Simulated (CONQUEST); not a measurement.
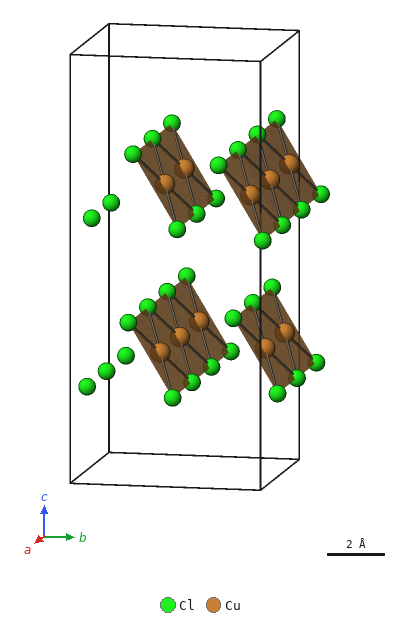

Figure 1. The input geometry (polyhedral view of the 2 × 1 repeat of the cell, with the vacuum cut short, seen slightly off an axis; polyhedra are completed across the faces of the cell).

**CuCl₂: single-point calculation**

- system: CuCl₂ (slab, 12 atoms in the cell)
- method: Kohn-Sham DFT of a periodic cell, PBE, PseudoDojo NC PBE, no spin polarisation (CONQUEST 1.3)

The structure derives from an entry of the Crystallography Open Database. The run did not end well. It belongs to a series of runs on one base structure; here: the (0 0 1) slab of CuCl2, cut from the database cell, not relaxed.

**Input file**
```
IO.Title CuCl2
IO.Coordinates coords.dat
IO.FractionalAtomicCoords T
IO.Iprint 2
IO.Iprint_init 1
General.NumberOfSpecies 2
General.PseudopotentialType hamann
AtomMove.TypeOfRun static
AtomMove.FullStress T
Grid.GridCutoff 150
DM.SolutionMethod diagon
Diag.MPMesh T
Diag.GammaCentred T
Diag.MPMeshX 8
Diag.MPMeshY 4
Diag.MPMeshZ 1
Diag.kT 0.00183747
minE.SCTolerance 1e-6
SC.MaxIters 100
IO.AtomChargeOutput T
SC.KerkerPreCondition T
SC.KerkerFactor 0.3
SC.LinearMixingFactor 0.3
IO.DumpChargeDensity T
IO.DumpESPot T
%block ChemicalSpeciesLabel
1 35.450 Cl
2 63.550 Cu
%endblock
```

Machine: 1 thread of AMD EPYC (Zen 3), 189 GiB of memory available, shared host.

Launch command:
```bash
OMP_NUM_THREADS=1 Conquest
```

**Log**
```
Simulation cell dimensions:     6.2352 a0 x    13.0463 a0 x    44.2649 a0

      Atomic coordinates (a0)
         Atom         X         Y         Z  Species
            1    0.0000    1.1656   14.1729        1
            2    3.1176    7.6888   14.1729        1
            3    0.0000    6.1752   16.6763        2
            4    3.1176   12.6983   16.6763        2
            5    0.0000   11.1847   19.1796        1
            6    3.1176    4.6615   19.1796        1
            7    0.0000    7.3408   25.0854        1
            8    3.1176    0.8176   25.0854        1
            9    0.0000   12.3503   27.5887        2
           10    3.1176    5.8272   27.5887        2
           11    0.0000    4.3135   30.0920        1
           12    3.1176   10.8367   30.0920        1

         Monkhorst-Pack mesh:   8 x   4 x   1 gamma-centred
        This calculation includes non-local pseudopotentials,
         with a maximum core radius of      7.11619042

    Job title: CuCl2
    Job to be run: static calculation

    Ground state search:
      Support functions represented with PAO basis
      1:1 PAO to SF mapping
      Non-spin-polarised electrons
      Solving for the K matrix using diagonalisation
      Using Fermi-Dirac smearing

    Integration grid size:     36 x   72 x  256

    Integration grid spacing:  0.173 a0 x 0.181 a0 x 0.173 a0

    Number of species:  2
    --------------------------------------------------------
    |   #  mass (au)  Charge (e)  SF Rad (a0)  NSF  Label  |
    --------------------------------------------------------
    |   1     35.450       7.000        5.798   13  Cl     |
    |   2     63.550      19.000        7.429   19  Cu     |
    --------------------------------------------------------
          SCF tolerance:                 0.00000100
          SCF iterations:               100

    The functional used will be GGA PBE96

           radial cut-off to be used is taken to be max PAO cut-off radius for this species:    5.590663

           greatest ang. mom. for making density from PAOs:  2

           radial cut-off to be used is taken to be max PAO cut-off radius for this species:    7.116190

           greatest ang. mom. for making density from PAOs:  2
    Minimum blocs/proc is    10368. Maximum blocs/proc is    10368
    set_atom_dens: In set_atomic_density, electrons :     132.000000000000
 matrix_size & matrix_size_padH =          180         180

    Screened ion int: energy:    -757.939540182927 Ha

    new_SC_potl: Starting.  Tolerance:  0.10000E-05

    PulayMixSC: Starting Pulay mixing, A_up =  0.300 A_dn =  0.300
    PulayMixSC: Spin non-polarised calculation.
    PulayMixSC: with Kerker preconditioning, q0 =  0.300
          Harris-Foulkes Energy            :      -889.999953499720618 Ha
          GroundState Energy (E-(1/2)TS)   :      -890.002713062043767 Ha
          Free Energy (E-TS)               :      -890.005472624367030 Ha
          DFT Total Energy                 :      -888.727668355517721 Ha
          Total number of electrons        :       132.000000000007049
    PulayMixSC: Pulay iteration     1 residual:              0.43001E-02
          Harris-Foulkes Energy            :      -889.806631042541653 Ha
          GroundState Energy (E-(1/2)TS)   :      -889.809435422669708 Ha
          Free Energy (E-TS)               :      -889.812239802797649 Ha
          DFT Total Energy                 :      -889.348107988862239 Ha
          Total number of electrons        :       132.000033750609532
    PulayMixSC: Pulay iteration     2 residual:              0.24286E-02
          Harris-Foulkes Energy            :      -889.711567816553270 Ha
          GroundState Energy (E-(1/2)TS)   :      -889.714000576677790 Ha
          Free Energy (E-TS)               :      -889.716433336802424 Ha
          DFT Total Energy                 :      -889.687950778240065 Ha
          Total number of electrons        :       132.000081034498351
    PulayMixSC: Pulay iteration     3 residual:              0.64898E-03
          Harris-Foulkes Energy            :      -889.708700866847153 Ha
          GroundState Energy (E-(1/2)TS)   :      -889.711168862716704 Ha
          Free Energy (E-TS)               :      -889.713636858586256 Ha
          DFT Total Energy                 :      -889.682810670090703 Ha
          Total number of electrons        :       132.000085812419400
    PulayMixSC: Pulay iteration     4 residual:              0.45315E-03
          Harris-Foulkes Energy            :      -889.700563198388409 Ha
          GroundState Energy (E-(1/2)TS)   :      -889.702995569627888 Ha
          Free Energy (E-TS)               :      -889.705427940867480 Ha
          DFT Total Energy                 :      -889.695944792473824 Ha
          Total number of electrons        :       132.000105808486836
    PulayMixSC: Pulay iteration     5 residual:              0.18059E-03
          Harris-Foulkes Energy            :      -889.699905612311113 Ha
          GroundState Energy (E-(1/2)TS)   :      -889.702333062150046 Ha
          Free Energy (E-TS)               :      -889.704760511988866 Ha
          DFT Total Energy                 :      -889.694805391782438 Ha
          Total number of electrons        :       132.000103286122254
    PulayMixSC: Pulay iteration     6 residual:              0.16379E-03
          Harris-Foulkes Energy            :      -889.699045253052191 Ha
          GroundState Energy (E-(1/2)TS)   :      -889.701482300284056 Ha
          Free Energy (E-TS)               :      -889.703919347515921 Ha
          DFT Total Energy                 :      -889.697569938617335 Ha
          Total number of electrons        :       132.000096848665834
    PulayMixSC: Pulay iteration     7 residual:              0.80229E-04
          Harris-Foulkes Energy            :      -889.698904895406713 Ha
          GroundState Energy (E-(1/2)TS)   :      -889.701340765301552 Ha
          Free Energy (E-TS)               :      -889.703776635196391 Ha
          DFT Total Energy                 :      -889.697903999804566 Ha
          Total number of electrons        :       132.000098446355253
    PulayMixSC: Pulay iteration     8 residual:              0.67576E-04
          Harris-Foulkes Energy            :      -889.698698811087070 Ha
          GroundState Energy (E-(1/2)TS)   :      -889.701138086869719 Ha
          Free Energy (E-TS)               :      -889.703577362652368 Ha
          DFT Total Energy                 :      -889.698329379482288 Ha
          Total number of electrons        :       132.000098020468982
    PulayMixSC: Pulay iteration     9 residual:              0.38616E-04
          Harris-Foulkes Energy            :      -889.698697090670862 Ha
          GroundState Energy (E-(1/2)TS)   :      -889.701137408662930 Ha
          Free Energy (E-TS)               :      -889.703577726655112 Ha
          DFT Total Energy                 :      -889.698364024926491 Ha
          Total number of electrons        :       132.000099101922160
    PulayMixSC: Pulay iteration    10 residual:              0.34488E-04
          Harris-Foulkes Energy            :      -889.698726001116938 Ha
          GroundState Energy (E-(1/2)TS)   :      -889.701168949842440 Ha
          Free Energy (E-TS)               :      -889.703611898567942 Ha
          DFT Total Energy                 :      -889.698447230991064 Ha
          Total number of electrons        :       132.000101831188914
[... 80 further cycles ...]
    PulayMixSC: Pulay iteration    91 residual:              0.11450E-05
          Harris-Foulkes Energy            :      -889.698628353726804 Ha
          GroundState Energy (E-(1/2)TS)   :      -889.701073967389107 Ha
          Free Energy (E-TS)               :      -889.703519581051410 Ha
          DFT Total Energy                 :      -889.698647058718620 Ha
          Total number of electrons        :       132.000099287946966
    PulayMixSC: Pulay iteration    92 residual:              0.11410E-05
          Harris-Foulkes Energy            :      -889.698628060429769 Ha
          GroundState Energy (E-(1/2)TS)   :      -889.701073667636138 Ha
          Free Energy (E-TS)               :      -889.703519274842620 Ha
          DFT Total Energy                 :      -889.698647066431135 Ha
          Total number of electrons        :       132.000099530059799
    PulayMixSC: Pulay iteration    93 residual:              0.11358E-05
          Harris-Foulkes Energy            :      -889.698628160005910 Ha
          GroundState Energy (E-(1/2)TS)   :      -889.701073761222460 Ha
          Free Energy (E-TS)               :      -889.703519362439010 Ha
          DFT Total Energy                 :      -889.698647387378742 Ha
          Total number of electrons        :       132.000099662381018
    PulayMixSC: Pulay iteration    94 residual:              0.11321E-05
          Harris-Foulkes Energy            :      -889.698627766060326 Ha
          GroundState Energy (E-(1/2)TS)   :      -889.701073355941162 Ha
          Free Energy (E-TS)               :      -889.703518945821997 Ha
          DFT Total Energy                 :      -889.698647470625019 Ha
          Total number of electrons        :       132.000099979510935
    PulayMixSC: Pulay iteration    95 residual:              0.11242E-05
          Harris-Foulkes Energy            :      -889.698628131043506 Ha
          GroundState Energy (E-(1/2)TS)   :      -889.701073714350741 Ha
          Free Energy (E-TS)               :      -889.703519297657863 Ha
          DFT Total Energy                 :      -889.698648136886163 Ha
          Total number of electrons        :       132.000099984939453
    PulayMixSC: Pulay iteration    96 residual:              0.11199E-05
          Harris-Foulkes Energy            :      -889.698627480219670 Ha
          GroundState Energy (E-(1/2)TS)   :      -889.701073050280456 Ha
          Free Energy (E-TS)               :      -889.703518620341129 Ha
          DFT Total Energy                 :      -889.698648157884236 Ha
          Total number of electrons        :       132.000100684275509
    PulayMixSC: Pulay iteration    97 residual:              0.11097E-05
          Harris-Foulkes Energy            :      -889.698627291376170 Ha
          GroundState Energy (E-(1/2)TS)   :      -889.701072851956496 Ha
          Free Energy (E-TS)               :      -889.703518412536710 Ha
          DFT Total Energy                 :      -889.698648403774769 Ha
          Total number of electrons        :       132.000100971333268
    PulayMixSC: Pulay iteration    98 residual:              0.11036E-05
          Harris-Foulkes Energy            :      -889.698626932653951 Ha
          GroundState Energy (E-(1/2)TS)   :      -889.701072481033862 Ha
          Free Energy (E-TS)               :      -889.703518029413772 Ha
          DFT Total Energy                 :      -889.698648532979746 Ha
          Total number of electrons        :       132.000101321804237
    PulayMixSC: Pulay iteration    99 residual:              0.10964E-05
          Harris-Foulkes Energy            :      -889.698626697610848 Ha
          GroundState Energy (E-(1/2)TS)   :      -889.701072234936760 Ha
          Free Energy (E-TS)               :      -889.703517772262558 Ha
          DFT Total Energy                 :      -889.698648652515885 Ha
          Total number of electrons        :       132.000101200101341
    PulayMixSC: Pulay iteration   100 residual:              0.10913E-05
          ********** LateSC **********
  Error in process    1
  lateSC: too many iterations:        100       100

MPI_ABORT
```

**File coords.dat**
```
    6.2351513482     0.0000000000     0.0000000000
    0.0000000000    13.0462912192     0.0000000000
    0.0000000000     0.0000000000    44.2649467615
12
  0.0000000000   0.0893452350   0.3201844120 1 T T T
  0.5000000000   0.5893452350   0.3201844120 1 T T T
  0.0000000000   0.4733262840   0.3767373260 2 T T T
  0.5000000000   0.9733262840   0.3767373260 2 T T T
  0.0000000000   0.8573073340   0.4332902410 1 T T T
  0.5000000000   0.3573073340   0.4332902410 1 T T T
  0.0000000000   0.5626715190   0.5667097590 1 T T T
  0.5000000000   0.0626715190   0.5667097590 1 T T T
  0.0000000000   0.9466525680   0.6232626740 2 T T T
  0.5000000000   0.4466525680   0.6232626740 2 T T T
  0.0000000000   0.3306336180   0.6798155880 1 T T T
  0.5000000000   0.8306336180   0.6798155880 1 T T T
```

**Outcome**

```json
{"quantity": "outcome", "value": "not converged"}
{"quantity": "wall time", "value": "26 min"}
{"quantity": "peak memory", "value": "1.4 GiB"}
```

**Diagnosis**

The run did not converge. Its last values aren't those of a finished run. Further notes kept with the run: Error: lateSC: too many iterations:        100       100.
